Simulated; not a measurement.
## Geometry relaxation, with input and output: Ta$_{12}$C (part 1 of 2)

System: Ta$_{12}$C (slab, 13 atoms in the cell).
Method: DFT, PBE, plane waves, PAW.

The structure derives from an entry of the Crystallography Open Database. The run did not end well. The input holds or restrains some coordinates.

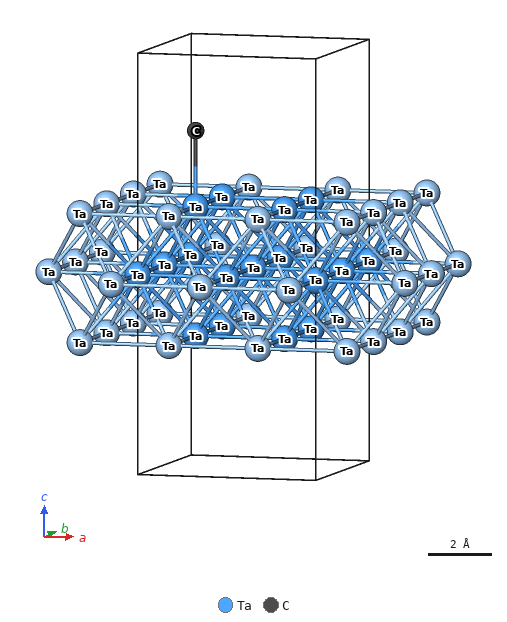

Fig. 1: The input geometry (ball-and-stick view of the cell of the calculation, with the vacuum cut short, seen slightly off an axis; neighbours outside the cell are drawn fainter).

**Outcome**

| quantity | value |
| --- | --- |
| outcome | stopped at the time limit |
| hardware | 4 threads of Intel Xeon @ 2.50GHz (Skylake/Cascade Lake), 64 GiB of memory available, shared host |
| wall time | 4.7 min (CPU time 18 min) |
| peak memory | 6.8 GiB |

**Diagnosis**

Settings noted for this run: hamiltonian.pseudopotentials set to {"kind": "paw", "source": "dft"}; basis.ecutwfc removed. The run was cut off by its time limit, so the output is incomplete. Notes on the run: the density in the vacuum is higher than it should be, so vacuum levels may be off.

**Input file**
```yaml
crystal:
  lattice:
    - [5.9723607044, 0.0, 0.0]
    - [0.0, 5.9723607044, 0.0]
    - [0.0, 0.0, 19.6753827862]
  atoms:
    - { symbol: Ta, position: [0.25, 0.25, 0.2032997296] }
    - { symbol: Ta, position: [0.25, 0.75, 0.2032997296] }
    - { symbol: Ta, position: [0.75, 0.25, 0.2032997296] }
    - { symbol: Ta, position: [0.75, 0.75, 0.2032997296] }
    - { symbol: Ta, position: [0.0, 0.0, 0.3094166865] }
    - { symbol: Ta, position: [0.0, 0.5, 0.3094166865] }
    - { symbol: Ta, position: [0.5, 0.0, 0.3094166865] }
    - { symbol: Ta, position: [0.5, 0.5, 0.3094166865] }
    - { symbol: Ta, position: [0.25, 0.25, 0.4155132774] }
    - { symbol: Ta, position: [0.25, 0.75, 0.4155132774] }
    - { symbol: Ta, position: [0.75, 0.25, 0.4155132774] }
    - { symbol: Ta, position: [0.75, 0.75, 0.4155132774] }
    - { symbol: C, position: [0.25, 0.25, 0.5405426111] }
kpoints:
  mp_grid: { grid: [5, 5, 1] }
hamiltonian:
  xc: pbe
  pseudopotentials: { kind: paw, source: dft }
scf:
  occupations: { method: gaussian, width: 0.1 }
output:
  forces: true
  eigenvalues: true
relax:
  adjacent_minimum: "off"
  f_tol: 0.025
  max_steps: 16
  constraints:
    - { sites: [0, 1, 2, 3, 4, 5, 6, 7, 8, 9, 10, 11] }
    - { sites: [12], fix: xy }
efield:
  axis: 3
  dipole_correction: true
  ramp_width: 0.04
```

Launch command:
```bash
dft run input.yaml --threads 4 --pin off --max-ram 12288MiB --backend cpu --events-out ev --progress --plain --runs-dir out
```

**Output**
```
Engine: dft, x86_64-unknown-linux-gnu
Pseudopotentials: kind: paw
Pseudopotential: Ta, paw, valence charge 27, recommended cutoff 520 eV (normal), Ta.paw
Pseudopotential: C, paw, valence charge 4, recommended cutoff 820 eV (normal), C.paw
Functional definition: PBE
  parameter kappa = 0.804
  parameter beta = 0.06672455060314922
  exchange = pbe_x(kappa = kappa, mu = beta*pi^2/3)
  correlation = pbe_c(beta = beta)
Crystal: 13 atoms, lattice volume = 701.803 Å³
Basis set: ecut = 820 eV, 37395 PW (Γ), exchange–correlation on 120×120×384 points (8 copies of the dense FFT grid, shifted against one another)
Bands: 197, of which v1, the nominal top of the filled ones, is band 164 counted from 1 (163 counted from 0)
Symmetry: 8 space group operations
Space group: P4mm (ITA 99), of the structure as read, at distance tolerance 8.9e-5 Å
k-points: 6 of 25
Non-local potential: Ta, projectors of the file, l = 0: 3, l = 1: 3, l = 2: 2, l = 3: 3
Non-local potential: C, projectors of the file, l = 0: 2, l = 1: 2
PAW form: soft (Blöchl's): semilocal exchange-correlation on the pseudo side does not see the compensation charge
PAW one-centre angular grid: Ta, 590 points (default); XC on 96 Gauss nodes
PAW one-centre angular grid: C, 110 points (default); XC on 64 Gauss nodes
Initial density: superposition of atomic densities (neutral atoms: chi_scale 0, normalization atom)
Initial wavefunctions: pseudopotential atomic-orbital guess
Functional: x = pbe(κ = 0.804, μ = 0.2195149727645171), c = pbe(β = 0.06672455060314922)
SCF iter   1: F=—  HF=-201620.043070 eV  |F-HF|=—  |Δ(HF+E_count)|=         —  Δρ=4.14e-2  dr2=8.34e1  ethr=3.10e-3  p=-0.000 e·Å  D=-5.04e-9 V/Å  ΔV_dip=0.00 eV  dr2_dipole=4.83e0  V_vac-E_F(+/−)=6.62/6.62 eV  ⟨swp⟩=7.3  Hψ=4147  notcnv=0  defer=4
efield: sawtooth ramp at fractional position 0.8519 (placed from the atoms, in the widest stretch of the axis that holds none; the zero of the levels goes with the place), width 0.0400; the density the first Hamiltonian is built on has a dipole p = -0.000 e·Å; the dipole correction subtracts the counter field D = -5.04e-9 V/Å, which shifts the + side's vacuum level by +0.00 eV against the − side's; the planar-averaged density in the ramp window peaks in size at 5.2e-6 e/Å³
preconditioner: auto → LDOS  [metal: Δε(μ)=0.050 eV  Ē_g=21.206 eV  σ=0.100 eV  W_gap=0.26  n_scr=162 (ndim 8)  ℏωp=24.4 eV  f_vac=0.573  D(μ)=19.59/eV (n_scr^D=130)  β→1.0]
SCF iter   2: F=—  HF=-201611.734333 eV  |F-HF|=—  |Δ(HF+E_count)|=    8.31e0  Δρ=2.37e-2  dr2=8.71e0  ethr=3.10e-3  p=-0.344 e·Å  D=-8.88e-2 V/Å  ΔV_dip=1.75 eV  dr2_dipole=6.73e-1  V_vac-E_F(+/−)=5.94/4.19 eV  ⟨swp⟩=4.3  Hψ=2430  notcnv=1  defer=130
SCF iter   3: F=—  HF=-201611.383372 eV  |F-HF|=—  |Δ(HF+E_count)|=   3.51e-1  Δρ=6.40e-3  dr2=6.70e-1  ethr=2.65e-3  p=-0.224 e·Å  D=-5.77e-2 V/Å  ΔV_dip=1.14 eV  dr2_dipole=6.74e-2  V_vac-E_F(+/−)=5.86/4.72 eV  ⟨swp⟩=3.5  Hψ=2299  notcnv=0  defer=133
SCF iter   4: F=—  HF=-201611.241015 eV  |F-HF|=—  |Δ(HF+E_count)|=   1.42e-1  Δρ=3.01e-3  dr2=6.25e-2  ethr=2.04e-4  p=-0.220 e·Å  D=-5.68e-2 V/Å  ΔV_dip=1.12 eV  dr2_dipole=4.83e-3  V_vac-E_F(+/−)=5.77/4.65 eV  ⟨swp⟩=2.3  Hψ=2154  notcnv=0  defer=133
SCF iter   5: F=—  HF=-201611.214612 eV  |F-HF|=—  |Δ(HF+E_count)|=   2.64e-2  Δρ=8.69e-4  dr2=7.49e-3  ethr=1.91e-5  p=-0.221 e·Å  D=-5.71e-2 V/Å  ΔV_dip=1.12 eV  dr2_dipole=6.41e-4  V_vac-E_F(+/−)=5.73/4.61 eV  ⟨swp⟩=2.8  Hψ=2064  notcnv=0  defer=133
SCF iter   6: F=—  HF=-201611.213924 eV  |F-HF|=—  |Δ(HF+E_count)|=   6.88e-4  Δρ=3.47e-4  dr2=1.07e-3  ethr=2.28e-6  p=-0.219 e·Å  D=-5.65e-2 V/Å  ΔV_dip=1.11 eV  dr2_dipole=5.80e-6  V_vac-E_F(+/−)=5.72/4.61 eV  ⟨swp⟩=2.0  Hψ=1885  notcnv=0  defer=133
SCF iter   7: F=—  HF=-201611.214004 eV  |F-HF|=—  |Δ(HF+E_count)|=   7.98e-5  Δρ=1.28e-4  dr2=3.10e-4  ethr=3.26e-7  p=-0.218 e·Å  D=-5.61e-2 V/Å  ΔV_dip=1.10 eV  dr2_dipole=1.70e-5  V_vac-E_F(+/−)=5.71/4.60 eV  ⟨swp⟩=2.0  Hψ=1958  notcnv=0  defer=133
SCF iter   8: F=—  HF=-201611.214015 eV  |F-HF|=—  |Δ(HF+E_count)|=   1.10e-5  Δρ=5.34e-5  dr2=3.15e-5  ethr=9.44e-8  p=-0.217 e·Å  D=-5.59e-2 V/Å  ΔV_dip=1.10 eV  dr2_dipole=1.33e-8  V_vac-E_F(+/−)=5.70/4.60 eV  ⟨swp⟩=2.0  Hψ=1750  notcnv=0  defer=133
SCF iter   9: F=-201611.214006 eV  HF=-201611.214008 eV  |F-HF|=2.60e-6  |Δ(HF+E_count)|=   6.83e-6  Δρ=1.53e-5  dr2=3.02e-6  ethr=4.76e-9  p=-0.217 e·Å  D=-5.59e-2 V/Å  ΔV_dip=1.10 eV  dr2_dipole=2.41e-8  V_vac-E_F(+/−)=5.70/4.60 eV  ⟨swp⟩=14.8  Hψ=6999  notcnv=0
WARN: efield: at this solve's end the planar-averaged density reaches 1.58e-5 e/Å³ inside the ramp window [0.8011, 0.9427] (bound 1e-5 e/Å³); the window's nearer edge stands 5.13 Å from this solve's nearest atom along the axis. Its work functions, free energy, forces, stress, dipole, levels and responses can be off, and this figure does not tell by how much. A short vacuum, a low `basis.ecutwfc` or `basis.ecutrho_ratio` and negative occupations (`scf.occupations.method`) can put density there. See the manual's quickstart, § The vacuum guard
SCF 1 converged in 9 iterations: F = -201611.214006 eV  dr2 = 3.02e-6
  greatest PAW one-centre occupation: 0.997 electrons in one spin orbital (limit 2), on the Ta atom at site 10 (counted from 0), in its partial waves of l = 3
relax step   1: F+E_penalty+E_count = -201611.21400577 eV  Δ(F+E_penalty+E_count) = +0.000e0 eV  max|allowed force component| = 3.629e0 eV/Å  Δτ_max = 0.0000 Å  (9 SCF iters, dr2 threshold 1.56e-5 eV, accepted)
Initial density: handed on by an earlier stage of this run
Initial wavefunctions: those handed on with the density
iter 1 solved again at ethr=1.24e-3 eV; its pass at ethr=3.10e-3 eV (dr2=4.07e0 eV) is discarded
SCF iter   1: F=—  HF=-201612.097887 eV  |F-HF|=—  |Δ(HF+E_count)|=         —  Δρ=1.18e-2  dr2=4.10e0  ethr=1.24e-3  p=-0.217 e·Å  D=-5.59e-2 V/Å  ΔV_dip=1.10 eV  dr2_dipole=1.12e0  V_vac-E_F(+/−)=5.75/4.65 eV  ⟨swp⟩=1.0  Hψ=3177  notcnv=0  defer=111
efield: sawtooth ramp at fractional position 0.8519 (handed on by an earlier solve), width 0.0400; the density the first Hamiltonian is built on has a dipole p = -0.217 e·Å; the dipole correction subtracts the counter field D = -5.59e-2 V/Å, which shifts the + side's vacuum level by +1.10 eV against the − side's; the planar-averaged density in the ramp window peaks in size at 1.6e-5 e/Å³
preconditioner: auto → LDOS  [metal: Δε(μ)=0.008 eV  Ē_g=21.504 eV  σ=0.100 eV  W_gap=0.05  n_scr=162 (ndim 8)  ℏωp=24.4 eV  f_vac=0.578  D(μ)=16.90/eV (n_scr^D=92)  β→1.0]
SCF iter   2: F=—  HF=-201611.928783 eV  |F-HF|=—  |Δ(HF+E_count)|=   1.69e-1  Δρ=3.01e-3  dr2=3.51e-1  ethr=1.24e-3  p=-0.252 e·Å  D=-6.50e-2 V/Å  ΔV_dip=1.28 eV  dr2_dipole=1.56e-1  V_vac-E_F(+/−)=5.84/4.56 eV  ⟨swp⟩=2.0  Hψ=1193  notcnv=0  defer=111
SCF iter   3: F=—  HF=-201611.921504 eV  |F-HF|=—  |Δ(HF+E_count)|=   7.28e-3  Δρ=1.22e-3  dr2=4.23e-2  ethr=1.07e-4  p=-0.225 e·Å  D=-5.79e-2 V/Å  ΔV_dip=1.14 eV  dr2_dipole=1.04e-2  V_vac-E_F(+/−)=5.76/4.62 eV  ⟨swp⟩=2.2  Hψ=1500  notcnv=0  defer=114
SCF iter   4: F=—  HF=-201611.920014 eV  |F-HF|=—  |Δ(HF+E_count)|=   1.49e-3  Δρ=2.43e-4  dr2=9.62e-4  ethr=1.29e-5  p=-0.222 e·Å  D=-5.74e-2 V/Å  ΔV_dip=1.13 eV  dr2_dipole=2.37e-4  V_vac-E_F(+/−)=5.73/4.61 eV  ⟨swp⟩=2.0  Hψ=1700  notcnv=0  defer=118
SCF iter   5: F=—  HF=-201611.919929 eV  |F-HF|=—  |Δ(HF+E_count)|=   8.45e-5  Δρ=1.11e-4  dr2=3.17e-4  ethr=2.93e-7  p=-0.219 e·Å  D=-5.66e-2 V/Å  ΔV_dip=1.11 eV  dr2_dipole=8.80e-5  V_vac-E_F(+/−)=5.72/4.61 eV  ⟨swp⟩=3.0  Hψ=2046  notcnv=0  defer=118
SCF iter   6: F=-201611.919857 eV  HF=-201611.919895 eV  |F-HF|=3.89e-5  |Δ(HF+E_count)|=   3.36e-5  Δρ=3.67e-5  dr2=3.21e-5  ethr=3.05e-8  p=-0.218 e·Å  D=-5.61e-2 V/Å  ΔV_dip=1.10 eV  dr2_dipole=9.96e-6  V_vac-E_F(+/−)=5.71/4.61 eV  ⟨swp⟩=12.5  Hψ=6476  notcnv=0
WARN: efield: at this solve's end the planar-averaged density reaches 1.58e-5 e/Å³ inside the ramp window [0.8011, 0.9427] (bound 1e-5 e/Å³); the window's nearer edge stands 5.13 Å from this solve's nearest atom along the axis. Its work functions, free energy, forces, stress, dipole, levels and responses can be off, and this figure does not tell by how much. A short vacuum, a low `basis.ecutwfc` or `basis.ecutrho_ratio` and negative occupations (`scf.occupations.method`) can put density there. See the manual's quickstart, § The vacuum guard
SCF 2 converged in 6 iterations: F = -201611.919857 eV  dr2 = 3.21e-5
relax step   2: F+E_penalty+E_count = -201611.91985656 eV  Δ(F+E_penalty+E_count) = -7.059e-1 eV  max|allowed force component| = 3.532e0 eV/Å  Δτ_max = 0.1950 Å  (6 SCF iters, dr2 threshold 1.00e-4 eV, accepted)
iter 1 solved again at ethr=1.09e-3 eV; its pass at ethr=3.10e-3 eV (dr2=3.59e0 eV) is discarded
```
